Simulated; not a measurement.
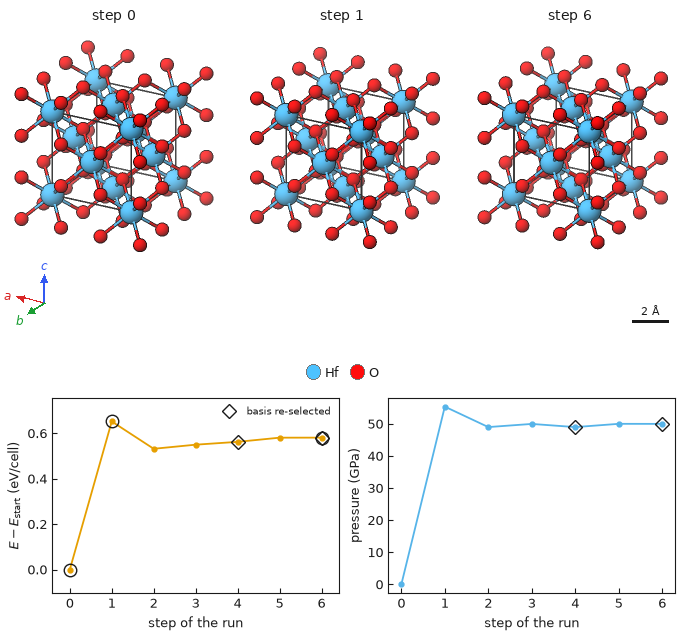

Frames of a relaxation of a crystal of HfO₂ (set up in Fm-3m), marked on the history of the run. Style: ball-and-stick. Shown: the conventional cell (4 times the calculation's cell), from a free direction. Lengths and directions refer to the drawn axes.

Case: relaxed at 50 GPa.

Method: DFT PBEsol, scalar-relativistic, plane waves, PAW. Settings: plane-wave cutoff 420 eV; k-point mesh 8 × 8 × 8; occupations fixed; target pressure 50 GPa; no spin polarisation; cell and atoms relaxed; force threshold 0.001 eV/Å; at most 60 steps.

> What happens along the run?

No atom moves by more than 0.005 Å relative to the cell. Cell: a = b = c 5.044 → 4.813 Å (−4.6 %). Volume −13.1 %. Among the contacts that change: Hf–Hf 3.566 → 3.403 Å, Hf–O 2.184 → 2.084 Å. The space group stays Fm-3m (No. 225). After 4 accepted moves (6 points after the start) the energy has risen by 0.581 eV per cell of the calculation. With the target pressure of 50 GPa, the enthalpy E + pV changes by −0.733 eV per cell of the calculation. All forces vanish by symmetry, so only the cell relaxes. Pressure: 0.00 GPa at the start and 50.00 GPa at the end. At 2 points the geometry stayed and the basis and grid were re-selected for the new cell (energy shift of 12.5 meV per cell of the calculation at most each time). Energy changes below include the shifts from bases selected anew. From step 0 to 1: volume −13.9 %, energy +0.652 eV per cell of the calculation. From step 1 to 6: volume +0.9 %, energy −71.2 meV per cell of the calculation.

Run time: the PBEsol cell relaxation behind this (3 atoms in its input) took 9.8 s of wall time on one thread of Intel Xeon Platinum 8259CL (Skylake/Cascade Lake), with a peak memory of 0.35 GiB. The command was `dft run input.yaml --threads 1 --pin off --max-ram 3072MiB --backend cpu --events-out ev --progress --plain --runs-dir out`. The host was shared, so the time is rough. The program was a development build.
